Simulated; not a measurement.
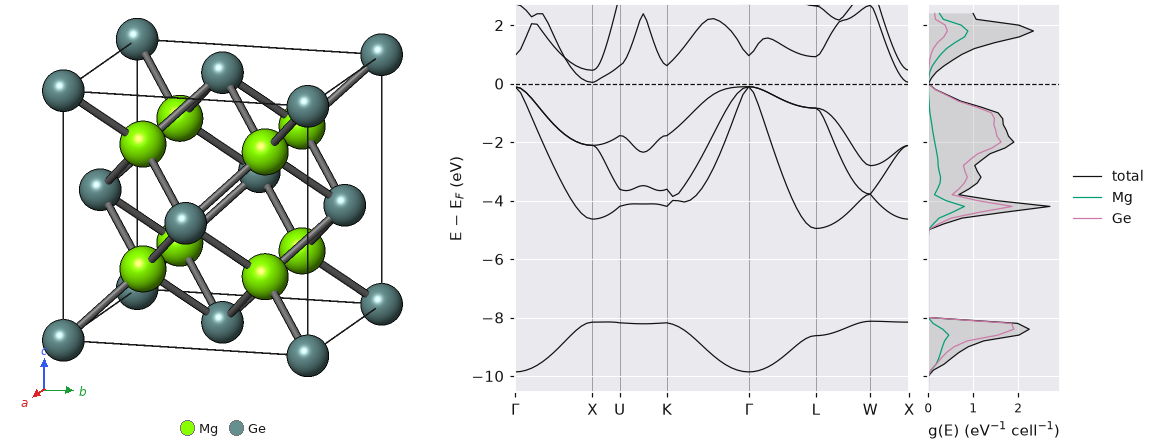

Band structure and density of states, beside the structure. Energies are counted from the Fermi level. The path runs straight from each named point to the next. The partial curves are projected on Löwdin-orthogonalised atomic shells; they sum to less than the total at higher energies, where shells without a projector contribute.

The input:

```
crystal:
  lattice:
    - [0.0, 3.189, 3.189]
    - [3.189, 0.0, 3.189]
    - [3.189, 3.189, 0.0]
  atoms:
    - { symbol: Mg, position: [0.25, 0.25, 0.25] }
    - { symbol: Mg, position: [0.75, 0.75, 0.75] }
    - { symbol: Ge, position: [0.0, 0.0, 0.0] }
kpoints:
  mp_grid: { grid: [10, 10, 10] }
  band_path:
    path:
      - [0.0, 0.0, 0.0]
      - [0.5, 0.0, 0.5]
      - [0.625, 0.25, 0.625]
      - [0.375, 0.375, 0.75]
      - [0.0, 0.0, 0.0]
      - [0.5, 0.5, 0.5]
      - [0.5, 0.25, 0.75]
      - [0.5, 0.0, 0.5]
    npoints: 14
scf:
  occupations: { method: fermi_dirac, width: 0.05 }
hamiltonian:
  xc: pbe
  pseudopotentials: { kind: paw }
output:
  forces: true
  stress: true
  eigenvalues: true
  efg: { contact_densities: true }
  populations: true
  bader: true
  dos: { projected: true, de: 0.2, e_range: [-14, 8] }
  write_density: true
  write_potential: true
  elf: true
  volumetric_format: npy
```

Run as:
```bash
dft run input.yaml --threads 1 --pin off --max-ram 4096MiB --backend cpu --events-out ev --progress --plain --runs-dir out
```

What does the band structure say about the gap?

Answer. A semiconductor. The gap along this path is 0.15 eV and indirect, from the valence-band top at Γ to the conduction-band bottom at X; the smallest direct gap is 1.06 eV, at Γ.

Which states form the top of the valence band?

Answer. By projected weight, the top eV of the valence band is Ge almost alone.

How much do the top valence band and the lowest conduction band disperse along the path?

Answer. The top valence band spans 2.7 eV and the lowest conduction band 2.6 eV.

Timing: the run behind this (3 atoms in its input) took 27 s of wall time on one thread of Arm Neoverse V1, with a peak memory of 0.39 GiB. The host was shared, and the program was a development build.
